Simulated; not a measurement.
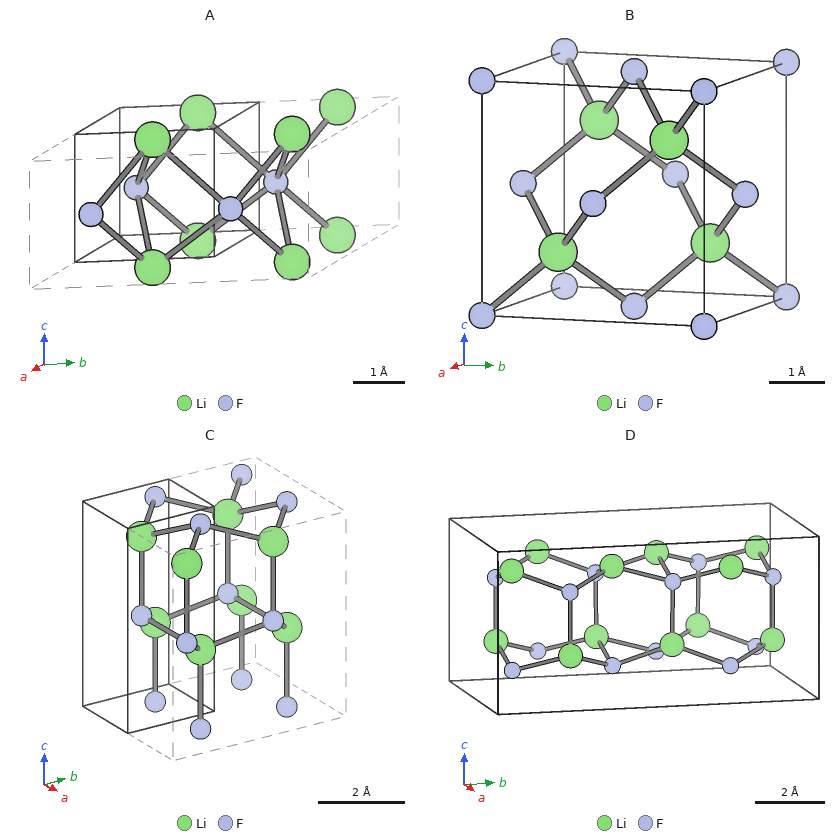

Four structures of LiF, each relaxed to rest (conventional cells in solid outline, small ones repeated, each panel with its own scale). Method: DFT PBE, scalar-relativistic, plane waves, PAW, without spin polarisation.

### Give the type and space group of each panel.

A: tungsten carbide (WC) type, P-6m2; B: zinc blende (sphalerite type), F-43m; C: wurtzite, P6_3mc; D: 24 atoms a cell on a base-centred orthorhombic lattice, Aem2.

### Which of these is lowest in energy, and how far above it do the others lie?

C, then B (+11 meV/atom), D (+28 meV/atom) and A (+131 meV/atom), energies at zero smearing.

### Collect the results in a table.

| panel | structure | E − E(lowest) (meV/atom) | volume (Å³/atom) | gap (eV) |
| --- | --- | --- | --- | --- |
| C | P6_3mc | 0 | 10.4 | 7.60 |
| B | F-43m | 11 | 10.4 | 7.65 |
| D | Aem2 | 28 | 11.0 | 7.24 |
| A | P-6m2 | 131 | 8.8 | 7.74 |

Some of these may be structure types tried for this composition rather than known phases, and the most stable form need not be among them. Gaps are taken on the k-mesh, the band path or extra points of each run.

Cost: 4 timed runs behind this (PBE cell relaxation; inputs of 2 to 12 atoms) took 4.4 to 81 s of wall time each, on one thread of various AMD EPYC, Arm Neoverse and Intel Xeon processors. The hosts were shared, so the times are rough. The program was a development build.
